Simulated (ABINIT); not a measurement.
**TiO: optical-spectrum calculation (part 1 of 2)**

- system: TiO (2 atoms in the cell)
- method: Kohn-Sham DFT of a periodic cell, LDA, PseudoDojo NC SR LDA v0.4.1 standard, no spin polarisation (ABINIT 10.8.3)

The structure derives from an entry of the Crystallography Open Database.

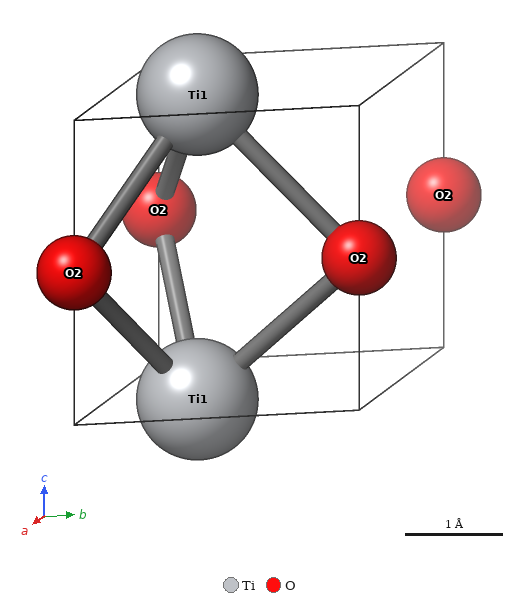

**Figure 1.** The input geometry (ball-and-stick view of the cell of the calculation, seen slightly off an axis; atoms are numbered from 1 in the order of the input). Near neighbours in the crystal (not all of them lie inside the picture): Ti has 6 O at 2.38 Å; O has 6 Ti at 2.38 Å.

**Input**
```
# Datasets
ndtset 3

# Pseudopotentials
pp_dirpath "./"
pseudos "Ti.upf, O.upf"

# Structure
acell 5.7277598837 5.7277598838 6.1183662737
rprim
     1.0000000000     0.0000000000     0.0000000000
    -0.5000000000     0.8660254038     0.0000000000
     0.0000000000     0.0000000000     1.0000000000
ntypat 2
znucl 22 8
natom 2
typat 1 2
xred
            2/3            1/3            0.0
            0.0            0.0            1/2

# Plane-wave basis
ecut 952.398519 eV

# k points
ngkpt 12 12 8
nshiftk 1
shiftk 0.0 0.0 0.5
istwfk *1

# Exchange and correlation
ixc 7

# Bands and occupations
occopt 3
tsmear 0.05 eV

# SCF cycle
nstep 80

# Output
iomode 3
prteig 0
prtebands 0

# Dataset 1: ground state
nband1 13
tolvrs1 1.0e-12
prtden1 1
prtwf1 0
kptopt1 1

# Dataset 2: empty bands at fixed density
iscf2 -3
getden2 1
nband2 19
nbdbuf2 4
tolwfr2 1.0e-12
nstep2 120
prtden2 0
kptopt2 1

# Dataset 3: wave functions and velocity matrix elements in the full zone
optdriver3 8
wfk_task3 "wfk_optics_fullbz"
getwfk3 2
nband3 15
kptopt3 1
prtevk3 1
inclvkb3 2
```

**File optic.abi**
```
&FILES
 ddkfile_1 = 'runo_DS3_1_EVK.nc',
 ddkfile_2 = 'runo_DS3_2_EVK.nc',
 ddkfile_3 = 'runo_DS3_3_EVK.nc',
 wfkfile = 'runo_DS3_WFK.nc'
/
&PARAMETERS
 broadening = 0.003675,
 domega = 0.002,
 maxomega = 0.8,
 scissor = 0.000000,
 tolerance = 0.002
/
&COMPUTATIONS
 num_lin_comp = 2,
 lin_comp = 11,33,
 num_nonlin_comp = 0
/
```

Run on 1 thread of Arm Neoverse V1, 112 GiB of memory available, shared host.

Launch command:
```bash
abinit run.abi > log 2>&1
optic optic.abi > optic.log 2>&1
```

**Log**
```
.Version 10.8.3 of ABINIT
 DATASET    1 : space group P-6 m 2 (#187); Bravais hP (primitive hexag.)
================================================================================
 Values of the parameters that define the memory need for DATASET  1.
     intxc =       0    ionmov =       0      iscf =       7    lmnmax =       6
     lnmax =       6     mgfft =      36  mpssoang =       3    mqgrid =    3001
     natom =       2  nloc_mem =       1    nspden =       1   nspinor =       1
    nsppol =       1      nsym =      12    n1xccc =    2501    ntypat =       2
    occopt =       3   xclevel =       1
       mpw =        1740          nfft =       36864          nkpt =          76
================================================================================
================================================================================

 DATASET    2 : space group P-6 m 2 (#187); Bravais hP (primitive hexag.)
================================================================================
 Values of the parameters that define the memory need for DATASET  2.
     intxc =       0    ionmov =       0      iscf =      -3    lmnmax =       6
     lnmax =       6     mgfft =      36  mpssoang =       3    mqgrid =    3001
     natom =       2  nloc_mem =       1    nspden =       1   nspinor =       1
    nsppol =       1      nsym =      12    n1xccc =    2501    ntypat =       2
    occopt =       3   xclevel =       1
       mpw =        1740          nfft =       36864          nkpt =          76
================================================================================
================================================================================

 DATASET    3 : space group P-6 m 2 (#187); Bravais hP (primitive hexag.)
================================================================================
 Values of the parameters that define the memory need for DATASET  3.
     intxc =       0    ionmov =       0      iscf =       7    lmnmax =       6
     lnmax =       6     mgfft =      36  mpssoang =       3    mqgrid =    3001
     natom =       2  nloc_mem =       1    nspden =       1   nspinor =       1
    nsppol =       1      nsym =      12    n1xccc =    2501    ntypat =       2
    occopt =       3   xclevel =       1
       mpw =        1740          nfft =       36864          nkpt =          76
================================================================================
================================================================================

--------------------------------------------------------------------------------
------------- Echo of variables that govern the present computation ------------
--------------------------------------------------------------------------------
 -outvars: echo values of preprocessed input variables --------
            acell      5.7277598837E+00  5.7277598838E+00  6.1183662737E+00 Bohr
              amu      4.78800000E+01  1.59994000E+01
             ecut      3.50000000E+01 Hartree
           getden1          0
           getden2          1
           getden3          0
           getwfk1          0
           getwfk2          0
           getwfk3          2
             iscf1          7
             iscf2         -3
             iscf3          7
              ixc           7
           jdtset        1    2    3
                       outvar_i_n : Printing only first  50 k-points.
         kptrlatt       12    0    0      0   12    0      0    0    8
          kptrlen      4.89469302E+01
            natom           2
            nband1         13
            nband2         19
            nband3         15
           nbdbuf1          0
           nbdbuf2          4
           nbdbuf3          0
           ndtset           3
            ngfft          32      32      36
             nkpt          76
            nstep1         80
            nstep2        120
            nstep3         80
             nsym          12
           ntypat           2
                       prtocc : prtvol=0, do not print more k-points.
                       prtocc : prtvol=0, do not print more k-points.
                       prtocc : prtvol=0, do not print more k-points.
           occopt           3
        optdriver1          0
        optdriver2          0
        optdriver3          8
           prtden1          1
           prtden2          0
           prtden3          1
        prtebands           0
           prteig           0
           prtevk1          0
           prtevk2          0
           prtevk3          1
            prtwf1          0
            prtwf2          1
            prtwf3          1
            rprim      1.0000000000E+00  0.0000000000E+00  0.0000000000E+00
                      -5.0000000000E-01  8.6602540380E-01  0.0000000000E+00
                       0.0000000000E+00  0.0000000000E+00  1.0000000000E+00
           shiftk      0.00000000E+00  0.00000000E+00  5.00000000E-01
          spgroup         187
           tolvrs1     1.00000000E-12
           tolvrs2     0.00000000E+00
           tolvrs3     0.00000000E+00
           tolwfr1     0.00000000E+00
           tolwfr2     1.00000000E-12
           tolwfr3     0.00000000E+00
           tsmear      1.83746611E-03 Hartree
            typat      1  2
         wfk_task1          0
         wfk_task2          0
         wfk_task3          7
                       outvars : Printing only first  50 k-points.
           xangst      1.5154999990E+00  8.7497433239E-01  0.0000000000E+00
                       0.0000000000E+00  0.0000000000E+00  1.6188499989E+00
            xcart      2.8638799418E+00  1.6534618554E+00  0.0000000000E+00
                       0.0000000000E+00  0.0000000000E+00  3.0591831369E+00
             xred      6.6666666667E-01  3.3333333333E-01  0.0000000000E+00
                       0.0000000000E+00  0.0000000000E+00  5.0000000000E-01
            znucl       22.00000    8.00000

================================================================================

 chkinp: Checking input parameters for consistency, jdtset=   1.

 chkinp: Checking input parameters for consistency, jdtset=   2.

 chkinp: Checking input parameters for consistency, jdtset=   3.

================================================================================
== DATASET  1 ==================================================================

--- !DatasetInfo
iteration_state: {dtset: 1, }
dimensions: {natom: 2, nkpt: 76, mband: 13, nsppol: 1, nspinor: 1, nspden: 1, mpw: 1740, }
cutoff_energies: {ecut:  35.0, pawecutdg:  -1.0, }
electrons: {nelect:   1.80000000E+01, charge:   0.00000000E+00, occopt:   3.00000000E+00, tsmear:   1.83746611E-03, }
meta: {optdriver: 0, ionmov: 0, optcell: 0, iscf: 7, paral_kgb: 0, }
...

 Exchange-correlation functional for the present dataset will be:
  LDA: Perdew-Wang 92 LSD fit to Ceperley-Alder data - ixc=7
  J.P.Perdew and Y.Wang, PRB 45, 13244 (1992)

 Real(R)+Recip(G) space primitive vectors, cartesian coordinates (Bohr,Bohr^-1):
 R(1)=  5.7277599  0.0000000  0.0000000  G(1)=  0.1745883  0.1007986  0.0000000
 R(2)= -2.8638799  4.9603856  0.0000000  G(2)=  0.0000000  0.2015972  0.0000000
 R(3)=  0.0000000  0.0000000  6.1183663  G(3)=  0.0000000  0.0000000  0.1634423
 Unit cell volume ucvol=  1.7383440E+02 bohr^3
 Angles (23,13,12)=  9.00000000E+01  9.00000000E+01  1.20000000E+02 degrees

 getcut: wavevector=  0.0000  0.0000  0.0000  ngfft=  32  32  36
         ecut(hartree)=     35.000   => boxcut(ratio)=   2.09781

--- Pseudopotential description ------------------------------------------------
- pspini: atom type   1  psp file is ./Ti.upf
  22.00000  12.00000  180309                  znucl, zion, pspdat
12 -1012 2 -1 1568                            pspcod,pspxc,lmax,lloc,mmax
     nproj     2     2     2

- pspini: atom type   2  psp file is ./O.upf
   8.00000   6.00000  201201                  znucl, zion, pspdat
12 -1012 2 -1 926                             pspcod,pspxc,lmax,lloc,mmax
     nproj     2     2     1

   3.80145923E+02                                ecore*ucvol(ha*bohr**3)
--------------------------------------------------------------------------------

================================================================================

--- !BeginCycle
iteration_state: {dtset: 1, }
solver: {iscf: 7, nstep: 80, nline: 4, wfoptalg: 0, }
tolerances: {tolvrs: 1.00E-12, }
...

     iter   Etot(hartree)      deltaE(h)  residm     vres2
 ETOT  1  -75.714887346780    -7.571E+01 2.574E-01 5.533E+02
 ETOT  2  -74.291025400875     1.424E+00 2.164E-01 5.801E+03
 ETOT  3  -75.898310281369    -1.607E+00 3.184E-02 6.854E+01
 ETOT  4  -75.912883924857    -1.457E-02 1.510E-02 2.032E+01
 ETOT  5  -75.913126449531    -2.425E-04 2.781E-03 1.814E+01
 ETOT  6  -75.916569583171    -3.443E-03 2.403E-03 1.406E+00
 ETOT  7  -75.916843213557    -2.736E-04 8.354E-04 2.001E-01
 ETOT  8  -75.916888539711    -4.533E-05 5.521E-04 3.125E-02
 ETOT  9  -75.916896208936    -7.669E-06 4.490E-04 2.739E-03
 ETOT 10  -75.916896947782    -7.388E-07 2.863E-04 1.652E-05
 ETOT 11  -75.916896952098    -4.316E-09 2.821E-04 3.359E-06
 ETOT 12  -75.916896953374    -1.276E-09 1.625E-04 1.674E-07
 ETOT 13  -75.916896953451    -7.707E-11 1.646E-04 1.940E-10
 ETOT 14  -75.916896953458    -7.105E-12 6.869E-05 2.655E-11
 ETOT 15  -75.916896953462    -3.624E-12 1.031E-04 2.921E-12
 ETOT 16  -75.916896953465    -2.885E-12 6.280E-05 1.728E-12
 ETOT 17  -75.916896953466    -1.549E-12 7.399E-05 1.124E-13

 At SCF step   17       vres2   =  1.12E-13 < tolvrs=  1.00E-12 =>converged.

 Cartesian components of stress tensor (hartree/bohr^3)
  sigma(1 1)=  1.35650323E-03  sigma(3 2)=  0.00000000E+00
  sigma(2 2)=  1.35650323E-03  sigma(3 1)=  0.00000000E+00
  sigma(3 3)=  2.08213804E-03  sigma(2 1)=  1.40480386E-13
```
